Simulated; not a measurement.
**Run report: HfGe₂₄Si₂₃, single-point calculation (part 1 of 2)**

- system: HfGe₂₄Si₂₃ (defect cell, 48 atoms in the cell)
- method: DFT, PBE, plane waves, PAW, Ueff = 1 eV on Hf d, no spin polarisation

The structure derives from a Materials Project entry.

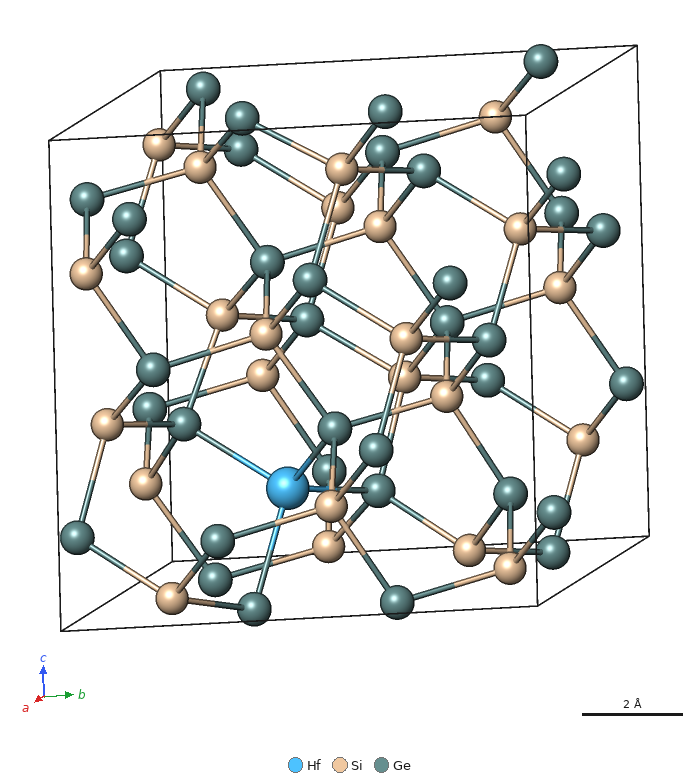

Fig. 1: The structure as given in the input (ball-and-stick view of the cell of the calculation, seen slightly off an axis). Near neighbours in the crystal (not all of them lie inside the picture): Hf has 4 Ge at 2.60 to 2.61 Å; Si has 4 Ge at 2.39 to 2.44 Å; Ge has 1 Hf at 2.60 to 2.61 Å and 3 Si at 2.39 to 2.40 Å; Ge has 4 Si at 2.40 to 2.44 Å.

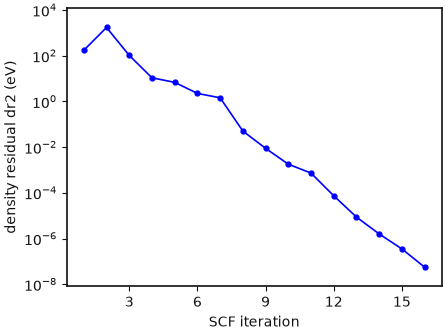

Fig. 2: Convergence of the self-consistent field: density residual dr2 against the SCF iteration. The residual comes down, with one marked jump up, by a factor of about 10, at step 2.

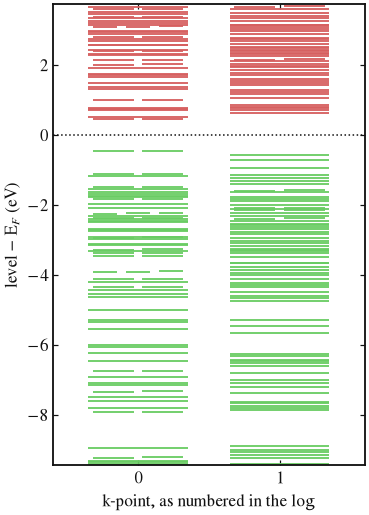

Fig. 3: Kohn–Sham levels near the Fermi level (dotted) at the few k-points that the log prints; levels within 0.02 eV of each other stand side by side. Among these points the highest filled and lowest empty levels are 0.90 eV apart, which is the gap on the mesh.

The input and output of the run follow.

Input file:
```yaml
crystal:
  lattice:
    - [3.9429690453, -6.8294227191, -6.5099937643]
    - [-7.8859380906, 0.0, -6.5099937643]
    - [3.9429690453, 6.8294227191, -6.5099937643]
  atoms:
    - { symbol: Hf, position: [0.5403216476, 0.373654981, 0.2069883143] }
    - { symbol: Si, position: [0.2100444944, 0.0433778278, 0.8767111611] }
    - { symbol: Si, position: [0.8778893958, 0.2057022263, 0.0391463101] }
    - { symbol: Si, position: [0.3724796434, 0.7112227291, 0.0390355596] }
    - { symbol: Si, position: [0.3723688929, 0.2058129767, 0.5445560625] }
    - { symbol: Si, position: [0.0410280871, 0.8761680463, 0.2083037814] }
    - { symbol: Si, position: [0.7114106707, 0.5438414932, 0.8726178] }
    - { symbol: Si, position: [0.042834713, 0.374970448, 0.7076947538] }
    - { symbol: Si, position: [0.7105081598, 0.0392844667, 0.3780773374] }
    - { symbol: Si, position: [0.5416371147, 0.8743614205, 0.7095013796] }
    - { symbol: Si, position: [0.2059511334, 0.5447440041, 0.3771748265] }
    - { symbol: Si, position: [0.875616948, 0.7089502813, 0.5422836146] }
    - { symbol: Si, position: [0.5428768582, 0.7119037095, 0.3772791321] }
    - { symbol: Si, position: [0.2033003818, 0.3760796195, 0.0400908672] }
    - { symbol: Si, position: [0.8785703761, 0.5439457987, 0.2095435249] }
    - { symbol: Si, position: [0.3734242005, 0.0366337151, 0.2094129528] }
    - { symbol: Si, position: [0.3752376739, 0.5411273529, 0.7081030337] }
    - { symbol: Si, position: [0.041436367, 0.2085710072, 0.3744606862] }
    - { symbol: Si, position: [0.7077940195, 0.8747697003, 0.0419043405] }
    - { symbol: Si, position: [0.0419895341, 0.7093021935, 0.8752659355] }
    - { symbol: Si, position: [0.7106124654, 0.3762101915, 0.5452370428] }
    - { symbol: Si, position: [0.5427462862, 0.2067575338, 0.8699670484] }
    - { symbol: Si, position: [0.2085992688, 0.8753228675, 0.5426355268] }
    - { symbol: Si, position: [0.8759688602, 0.0419326022, 0.7086562008] }
    - { symbol: Ge, position: [0.6736227078, 0.5069560411, 0.3402893745] }
    - { symbol: Ge, position: [0.3351129737, 0.1684463071, 1.0017796404] }
    - { symbol: Ge, position: [0.9971344719, 0.3326340572, 0.1661623369] }
    - { symbol: Ge, position: [0.4994956703, 0.8304678052, 0.1659673905] }
    - { symbol: Ge, position: [0.4993007238, 0.3328290036, 0.6638011386] }
    - { symbol: Ge, position: [0.1647589005, 0.9993563005, 0.3338423974] }
    - { symbol: Ge, position: [0.8339534308, 0.6667678411, 1.0008583419] }
    - { symbol: Ge, position: [0.1660229672, 0.5005090641, 0.8314255672] }
    - { symbol: Ge, position: [0.8334345078, 0.1675250086, 0.5006200975] }
    - { symbol: Ge, position: [0.6671757308, 0.9980922339, 0.8326896338] }
    - { symbol: Ge, position: [0.3341916752, 0.6672867641, 0.5001011744] }
    - { symbol: Ge, position: [1.0000148157, 0.8333481491, 0.6666814824] }
    - { symbol: Ge, position: [0.6679454481, 0.8332106263, 0.5031169076] }
    - { symbol: Ge, position: [0.3155564075, 0.509586166, 0.1628133763] }
    - { symbol: Ge, position: [0.999877293, 0.6697835742, 0.3346121147] }
    - { symbol: Ge, position: [0.4961467096, 0.1488897408, 0.3429194994] }
    - { symbol: Ge, position: [0.5002369002, 0.6652132066, 0.8326972772] }
    - { symbol: Ge, position: [0.1660306106, 0.3335702335, 0.4985465399] }
    - { symbol: Ge, position: [0.8318798733, 0.9993639439, 0.1669035669] }
    - { symbol: Ge, position: [0.1650334896, 0.8367590708, 0.9989733556] }
    - { symbol: Ge, position: [0.8364502409, 0.5012787814, 0.6665439597] }
    - { symbol: Ge, position: [0.6762528327, 0.329480043, 0.9822230742] }
    - { symbol: Ge, position: [0.332306689, 0.9983668229, 0.6700924041] }
    - { symbol: Ge, position: [1.0034257374, 0.1656400223, 0.8317001563] }
  host:
    lattice:
      - [3.9429690453, 0.0, 0.0]
      - [-1.9714845226, 3.4147113596, 0.0]
      - [0.0, 0.0, 6.5099937643]
    atoms:
      - { symbol: Si, position: [0.6666666667, 0.3333333333, 0.8746386447] }
      - { symbol: Si, position: [0.3333333333, 0.6666666667, 0.3746386447] }
      - { symbol: Ge, position: [0.6666666667, 0.3333333333, 0.5003603553] }
      - { symbol: Ge, position: [0.3333333333, 0.6666666667, 0.0003603553] }
basis:
  ecutwfc: 420
  xc_grid: 2
kpoints:
  mp_grid: { grid: [2, 2, 2], shift: [0.5, 0.5, 0.5] }
hamiltonian:
  xc: pbe
  hubbard: { sites: [{ species: Hf, l: d, u_eff: 1.0 }], double_counting: amf }
scf:
  occupations: { method: gaussian, width: 0.02 }
  mixing: { algorithm: msr1, beta: 0.5, ndim: 4 }
output:
  forces: true
  eigenvalues: true
```

Run as:
```bash
dft run input.yaml --threads 4 --pin off --max-ram 6144MiB --backend cpu --events-out ev --progress --plain --runs-dir out
```

Output:
```
Hf: projections on atomic orbitals take those of the free atom [Kr 4d10] 4f14 5s2 5p6 5d2 6s2, of charge +0.00 (hamiltonian.pseudopotentials.projection_atoms); the dataset's partial waves leave at most 4.9e-5 of an orbital's norm unspanned inside its sphere
Si: projections on atomic orbitals take those of the free atom [Ne] 3s2 3p2, of charge +0.00 (hamiltonian.pseudopotentials.projection_atoms); the dataset's partial waves leave at most 6.1e-8 of an orbital's norm unspanned inside its sphere
Ge: projections on atomic orbitals take those of the free atom [Ar] 3d10 4s2 4p2, of charge +0.00 (hamiltonian.pseudopotentials.projection_atoms); the dataset's partial waves leave at most 1.2e-6 of an orbital's norm unspanned inside its sphere
Engine: dft, aarch64-unknown-linux-gnu
Pseudopotentials: kind: paw
Pseudopotential: Hf, paw, valence charge 26, recommended cutoff 420 eV (normal), Hf.paw
Pseudopotential: Si, paw, valence charge 4, recommended cutoff 420 eV (normal), Si.paw
Pseudopotential: Ge, paw, valence charge 14, recommended cutoff 420 eV (normal), Ge.paw
Functional definition: PBE
  parameter kappa = 0.804
  parameter beta = 0.06672455060314922
  exchange = pbe_x(kappa = kappa, mu = beta*pi^2/3)
  correlation = pbe_c(beta = beta)
Crystal: 48 atoms, lattice volume = 1051.815 Å³
Basis set: ecut = 420 eV, 20565 PW (Γ), exchange–correlation on 144×144×144 points (8 copies of the dense FFT grid, shifted against one another)
Bands: 275, of which v1, the nominal top of the filled ones, is band 227 counted from 1 (226 counted from 0)
Symmetry: 3 space group operations
Space group: R3 (ITA 146), of the structure as read, at distance tolerance 1.0e-4 Å
k-points: 2 of 8 (time reversal used)
Non-local potential: Hf, projectors of the file, l = 0: 3, l = 1: 2, l = 2: 2, l = 3: 3
Non-local potential: Si, projectors of the file, l = 0: 2, l = 1: 2, l = 2: 2
Non-local potential: Ge, projectors of the file, l = 0: 2, l = 1: 2, l = 2: 3, l = 3: 1
PAW form: soft (Blöchl's): semilocal exchange-correlation on the pseudo side does not see the compensation charge
PAW one-centre angular grid: Hf, 590 points (default); XC on 64 Gauss nodes
PAW one-centre angular grid: Si, 110 points (default); XC on 64 Gauss nodes
PAW one-centre angular grid: Ge, 590 points (default); XC on 64 Gauss nodes
Initial density: superposition of atomic densities (chi_scale 0.1, normalization cell, long waves of neutral atoms under a Hubbard term (reshape's long-wave potential 0.31 eV rms, cloud 2.95 Å wide))
Initial wavefunctions: pseudopotential atomic-orbital guess
Functional: x = pbe(κ = 0.804, μ = 0.2195149727645171), c = pbe(β = 0.06672455060314922)
```

Timing: a run of the calculation behind this (48 atoms in its input) took 55 s of wall time on 4 threads of Arm Neoverse V1, with a peak memory of 3.1 GiB. The machine was shared, and the program was a development build.
